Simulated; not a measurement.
Single-point calculation of PtTe₂

- system: PtTe₂ (P-3m1, 3 atoms in the cell)
- method: DFT, RPBE, dispersion d3bj, plane waves, PAW, no spin polarisation

The structure derives from an entry of the Crystallography Open Database. Figures and captions count atoms from 1; the log counts them from 0 in places.

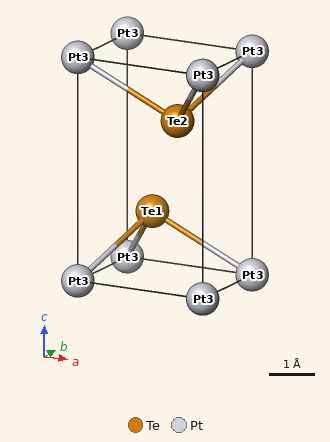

**Figure 1.** The structure (ball-and-stick view of the cell of the calculation, seen slightly off an axis; atoms are numbered from 1 in the order of the input). An atom can appear more than once, as a periodic image. Near neighbours in the periodic cell (some may lie outside the picture): Te has 3 Pt at 2.71 Å; Pt has 6 Te at 2.71 Å.

Input
```yaml
crystal:
  lattice:
    - [4.053341405, 0.0, 0.0]
    - [-2.0266707025, 3.5102966269, 0.0]
    - [0.0, 0.0, 5.0909624902]
  atoms:
    - { symbol: Te, position: [0.3333333333, 0.6666666667, 0.2670611201] }
    - { symbol: Te, position: [0.6666666667, 0.3333333333, 0.7329388799] }
    - { symbol: Pt, position: [0.0, 0.0, 0.0] }
kpoints:
  mp_grid: { grid: [12, 12, 8] }
hamiltonian:
  xc: rpbe
  dispersion: d3bj
scf:
  occupations: { method: gaussian, width: 0.1 }
  algorithm: direct_min
output:
  forces: true
  eigenvalues: true
  stress: true
```

Hardware: 4 threads of AMD EPYC (Zen 5), 32 GiB of memory available, shared host.

Run as:
```bash
dft run input.yaml --threads 4 --pin off --max-ram 10240MiB --backend cpu --events-out ev --progress --plain --runs-dir out
```

The program's output
```
Engine: dft, x86_64-unknown-linux-gnu
Pseudopotentials: kind: paw
Pseudopotential: Te, paw, valence charge 16, recommended cutoff 420 eV (normal), Te.paw
Pseudopotential: Pt, paw, valence charge 18, recommended cutoff 420 eV (normal), Pt.paw
Functional definition: RPBE
  parameter kappa = 0.804
  parameter beta = 0.06672455060314922
  exchange = rpbe_x(kappa = kappa, mu = beta*pi^2/3)
  correlation = pbe_c(beta = beta)
Crystal: 3 atoms, lattice volume = 72.436 Å³
Basis set: ecut = 420 eV, 1397 PW (Γ), exchange–correlation on 60×60×72 points (8 copies of the dense FFT grid, shifted against one another)
Bands: 30, of which v1, the nominal top of the filled ones, is band 25 counted from 1 (24 counted from 0)
Symmetry: 12 space group operations
Space group: P-3m1 (ITA 164), of the structure as read, at distance tolerance 4.2e-5 Å
k-points: 131 of 1152
Non-local potential: Te, projectors of the file, l = 0: 2, l = 1: 2, l = 2: 2, l = 3: 2
Non-local potential: Pt, projectors of the file, l = 0: 3, l = 1: 2, l = 2: 2, l = 3: 1
PAW form: soft (Blöchl's): semilocal exchange-correlation on the pseudo side does not see the compensation charge
PAW frozen core: Te, regenerated for the run's functional, and the local potential with it (the file was generated under x = pbe(κ = 0.804, μ = 0.2195149727645171), c = pbe(β = 0.06672455060314922))
PAW frozen core: Pt, regenerated for the run's functional, and the local potential with it (the file was generated under x = pbe(κ = 0.804, μ = 0.2195149727645171), c = pbe(β = 0.06672455060314922))
PAW one-centre angular grid: Te, 590 points (default); XC on 64 Gauss nodes
PAW one-centre angular grid: Pt, 590 points (default); XC on 64 Gauss nodes
Initial density: superposition of atomic densities (neutral atoms: chi_scale 0, normalization atom), corrected by the library's trained network
Initial wavefunctions: pseudopotential atomic-orbital guess
Functional: x = rpbe, c = pbe(β = 0.06672455060314922)
SCF iter   1: F=—  HF=-26523.399194 eV  |F-HF|=—  |Δ(HF+E_count)|=         —  Δρ=2.66e-3  dr2=3.60e-3  ethr=1.77e-3  ⟨swp⟩=9.0  Hψ=16293  notcnv=2
preconditioner: auto → Kerker (q_TF=auto, 2.565 Å⁻¹)  [metal: Δε(μ)=0.002 eV  Ē_g=8.988 eV  σ=0.100 eV  W_gap=0.01  n_scr=22 (ndim 8)  ℏωp=20.5 eV  f_vac=0.010  D(μ)=1.36/eV (n_scr^D=8)]
SCF iter   2: F=—  HF=-26523.400839 eV  |F-HF|=—  |Δ(HF+E_count)|=   1.65e-3  Δρ=1.06e-3  dr2=1.21e-3  ethr=7.20e-6  ⟨swp⟩=4.2  Hψ=10953  notcnv=0  defer=18
SCF iter   3: F=—  HF=-26523.400500 eV  |F-HF|=—  |Δ(HF+E_count)|=   3.39e-4  Δρ=4.38e-4  dr2=3.42e-4  ethr=2.43e-6  ⟨swp⟩=3.1  Hψ=8429  notcnv=0  defer=5
iter 4 solved again at ethr=2.64e-8 eV; its pass at ethr=6.83e-7 eV (dr2=1.32e-5 eV) is discarded
SCF iter   4: F=—  HF=-26523.400433 eV  |F-HF|=—  |Δ(HF+E_count)|=   6.77e-5  Δρ=1.08e-4  dr2=1.42e-5  ethr=2.64e-8  ⟨swp⟩=3.3  Hψ=15596  notcnv=0  defer=1
SCF iter   5: F=—  HF=-26523.400428 eV  |F-HF|=—  |Δ(HF+E_count)|=   4.52e-6  Δρ=2.00e-5  dr2=8.54e-7  ethr=2.64e-8  ⟨swp⟩=2.9  Hψ=7516  notcnv=0  defer=2
SCF iter   6: F=—  HF=-26523.400428 eV  |F-HF|=—  |Δ(HF+E_count)|=   1.35e-7  Δρ=8.20e-6  dr2=8.97e-8  ethr=1.71e-9  ⟨swp⟩=3.0  Hψ=8279  notcnv=0  defer=2
SCF iter   7: F=-26523.400428 eV  HF=-26523.400428 eV  |F-HF|=2.15e-8  |Δ(HF+E_count)|=   2.22e-8  Δρ=3.37e-6  dr2=2.32e-8  ethr=1.79e-10  ⟨swp⟩=3.0  Hψ=7949  notcnv=0
SCF 1 converged in 7 iterations: F = -26523.400428 eV  dr2 = 2.32e-8
  Residual-converged pass: ⟨swp⟩=3.0  Hψ=9467  notcnv=0  max |occ|·‖R‖ = 6.2e-6 eV (tolerance 6.7e-6 eV)  dr2=2.44e-8  dr2_onsite=5.89e-10  max |Δocc| = 8.3e-9
  greatest PAW one-centre occupation: 1.000 electrons in one spin orbital (limit 2), on the Pt atom at site 2 (counted from 0), in its partial waves of l = 0
SCF converged after 7 iterations
Stability not checked: this state was not tested for a lower state beside it, because a direct minimisation reached the state, and no test of it is asked (direct_minimisation; see scf.lower_state_search)
Free energy (F): -26523.400428 eV
Harris-Foulkes:  -26523.400428 eV  (|F-HF|=2.15e-8)
Internal energy: -26523.393617 eV  (E = F + TS)
E sigma→0 (E₀):  -26523.397023 eV
Entropy (-TS):   -0.006811 eV (-2.270 meV/atom)
Fermi energy:    14.109514 eV
--- Per-component energies (eV) ---
  E_band       = -681.957157
  E_kinetic    = 1001.024959
  E_local      = -4340.019445  (includes V_loc(G=0)·N_el)
  E_nonlocal   = -424.082143
  E_hartree    = 2320.574429
  E_xc         = -512.343373
  E_vxc        = -512.845080  (∫ρ·V_xc dr)
  E_paw        = -18810.452043  (= ΣΔE_a)
  E_vpaw       = -1047.178206  (= ΣTr[D̂ρ^β])
  E_aug_tail   = -0.000118  (compensation charges beyond the density's cutoff)
  E_ewald      = -5750.011043
  E_disp       = -7.969551  (pairwise vdW)
  E_core_change = -0.115290  (= ΣΔE_core)
  E_smearing   = -0.006811  (= −TS)
  E_closure    = 0.000000  (closes the sum)
  Σ components = -26523.400428   (vs F -26523.400428, Δ=0.00e0)
--- Forces (eV/Å), atoms counted from 1 ---
  atom   1  Te    -0.00000000    -0.00000000    -0.23181111
  atom   2  Te     0.00000000     0.00000000     0.23181111
  atom   3  Pt     0.00000000     0.00000000     0.00000000
  max |Σ_I F_I| component: 1.45e-19 eV/Å
--- Stress (GPa, compression-positive) ---
      -17.374466      -0.000000      -0.000000
       -0.000000     -17.374466      -0.000000
       -0.000000      -0.000000     -17.540763
  P = ⅓ Tr σ = -17.4299 GPa (-174.299 kbar)
--- Band table (eV; the first three rows and the last of 131) ---
  k-point 0: bands = ["-84.9357", "-39.2190", "-39.2190", "-39.1360", "-23.5305", "-23.5305", "-23.5185", "-23.5113", "-23.5089", "-23.5089", "-23.5076", "-23.5076", "-23.4992", "-23.4992", "0.0381", "3.6673", "7.3621", "8.4547", "8.4547", "10.4084", "10.4084", "11.4513", "13.6227", "13.6227", "14.8751", "14.8751", "15.7119", "16.7666", "18.3786", "20.1084"]
  k-point 1: bands = ["-84.9357", "-39.2190", "-39.2190", "-39.1360", "-23.5298", "-23.5298", "-23.5184", "-23.5113", "-23.5106", "-23.5106", "-23.5061", "-23.5061", "-23.4996", "-23.4996", "0.1191", "3.3686", "7.7206", "8.4722", "8.4722", "10.4007", "10.4007", "11.4721", "13.4368", "13.4368", "15.1205", "15.1205", "15.2686", "16.8831", "18.7223", "20.0006"]
  k-point 2: bands = ["-84.9357", "-39.2190", "-39.2190", "-39.1360", "-23.5281", "-23.5281", "-23.5182", "-23.5131", "-23.5131", "-23.5115", "-23.5046", "-23.5046", "-23.5004", "-23.5004", "0.3593", "2.7155", "8.5154", "8.5154", "8.5241", "10.3836", "10.3836", "11.5394", "13.1088", "13.1088", "14.3193", "15.6226", "15.6226", "17.3069", "19.3180", "19.7012"]
  k-point 130: bands = ["-84.9357", "-39.2211", "-39.2211", "-39.1357", "-23.5231", "-23.5221", "-23.5221", "-23.5095", "-23.5068", "-23.5068", "-23.5063", "-23.5060", "-23.5060", "-23.5051", "2.4173", "2.4173", "8.0081", "8.0081", "8.3350", "9.8012", "10.1632", "10.1632", "10.6803", "11.4209", "11.4209", "16.8080", "16.8080", "20.0153", "21.0338", "21.0355"]
```

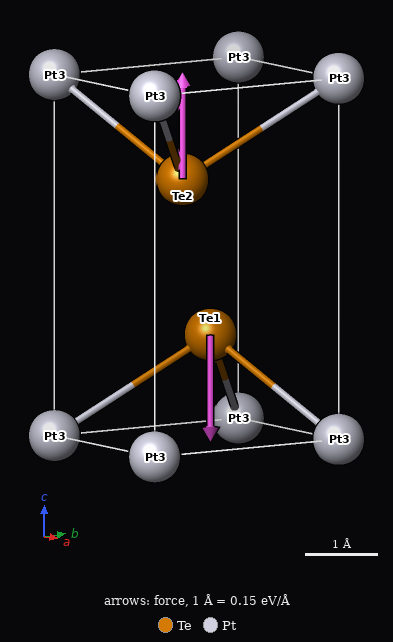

**Figure 2.** Forces on the atoms as pink arrows (ball-and-stick view of the cell of the calculation, seen at an oblique angle; atoms are numbered from 1 in the order of the input). The largest act on Te1, Te2 (0.23 eV/Å). The geometry is not a stationary point of this energy.

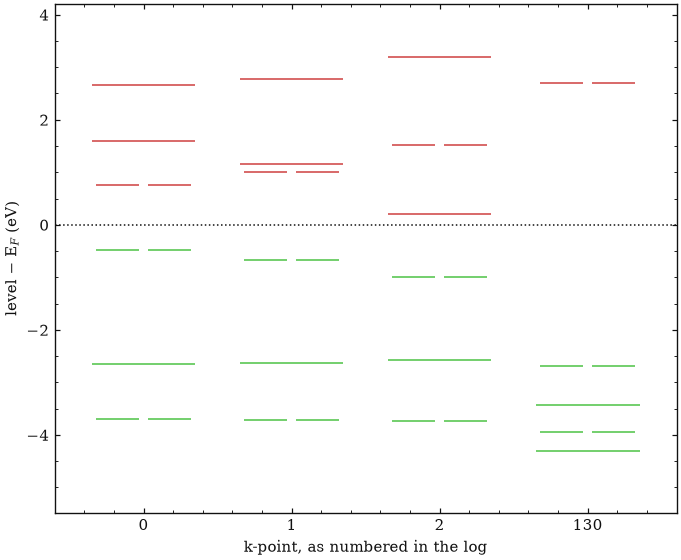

**Figure 3.** Kohn–Sham levels near the Fermi level (dotted) at the few k-points that the log prints; levels within 0.02 eV of each other stand side by side. The system is metallic on the full mesh.

Results in brief

- outcome: converged
- space group (tolerance 0.01 Å): P-3m1 (164)
- electrons treated: 50
- free energy: −26523.4004 eV
- Fermi energy: 14.110 eV
- gap on the k-point mesh: none (metallic)
- pressure: −17.43 GPa
- largest force (length of the vector): 0.232 eV/Å
- wall time: 5.2 s (CPU time 20 s)
- peak memory: 1 GiB

Settings chosen away from the usual ones: hamiltonian.xc set to rpbe (from pbe); scf.algorithm set to direct_min; basis.ecutwfc removed. Spin–orbit coupling is left out, which matters for Pt. The cell is under a tension of 17.4 GPa at this level, so it is not at its equilibrium volume.
